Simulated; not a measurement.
System: ZnO, space group Fm-3m (No. 225).

Structure:
```xyz
2
Lattice="0.0000 2.1694 2.1694 2.1694 0.0000 2.1694 2.1694 2.1694 0.0000" Properties=species:S:1:pos:R:3 pbc="T T T"
Zn    0.0000    0.0000    0.0000
O     2.1694    2.1694    2.1694
```

Calculation: biaxial strain in the xy plane and strain along z of a crystal, fractional coordinates fixed, by plane-wave density functional theory with PAW datasets, free energies less that of the undisturbed cell. Level: LDA, no spin polarisation.

wave cutoff 420 eV; k mesh 12×12×12; occupations Gaussian; smearing width 0.05 eV; k shift (0, 0, 0) (mesh steps); start as given.

Predict the map of the energy change over strain zz and strain xx = yy. The grid: strain zz −0.05, −0.025, 0, 0.025, 0.05 ; strain xx = yy −0.05, −0.025, 0, 0.025, 0.05.

At the origin a neighbouring grid point lies 43 meV/atom lower, so the given structure isn't at the minimum of this landscape. The energy change is least, −43 meV/atom, at strain zz of −0.025 and strain xx = yy of −0.025, and largest, 230 meV/atom, at strain zz of 0.05 and strain xx = yy of 0.05. Near the origin the softest direction lies along strain zz, turned by about 26° so that strain xx = yy takes the opposite sign; the curvature across the valley is 28.1 times that along it.

Energy change (meV/atom); rows strain xx = yy, columns strain zz:
```json
{"": "-0.05", "-0.05": "-16", "-0.025": "-32", "0": "-36", "0.025": "-31", "0.05": "-20"}
{"": "-0.025", "-0.05": "-41", "-0.025": "-43", "0": "-34", "0.025": "-19", "0.05": "3"}
{"": "0", "-0.05": "-32", "-0.025": "-20", "0": "0", "0.025": "27", "0.05": "58"}
{"": "0.025", "-0.05": "3", "-0.025": "27", "0": "58", "0.025": "96", "0.05": "136"}
{"": "0.05", "-0.05": "56", "-0.025": "91", "0": "134", "0.025": "181", "0.05": "230"}
```

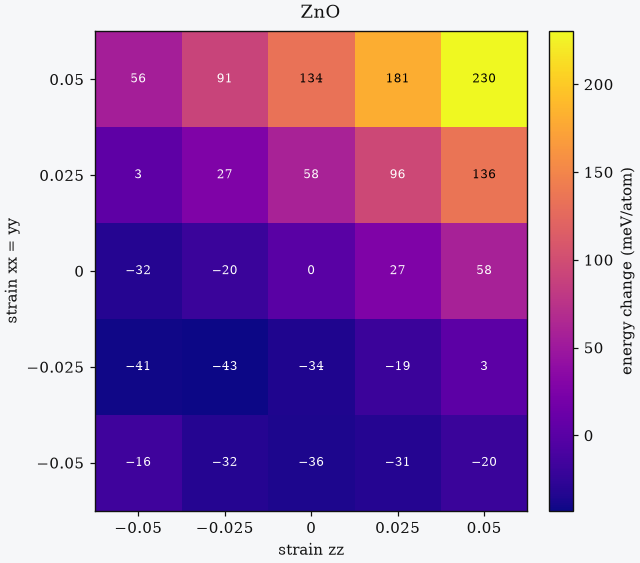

Caveats: reference crystal is not relaxed.

Cost: 25 of the runs behind this (LDA single point; inputs of 2 atoms) took 0.96 to 2.4 s of wall time each (median 2.3 s), on one thread (processor not recorded). The program was a development build.
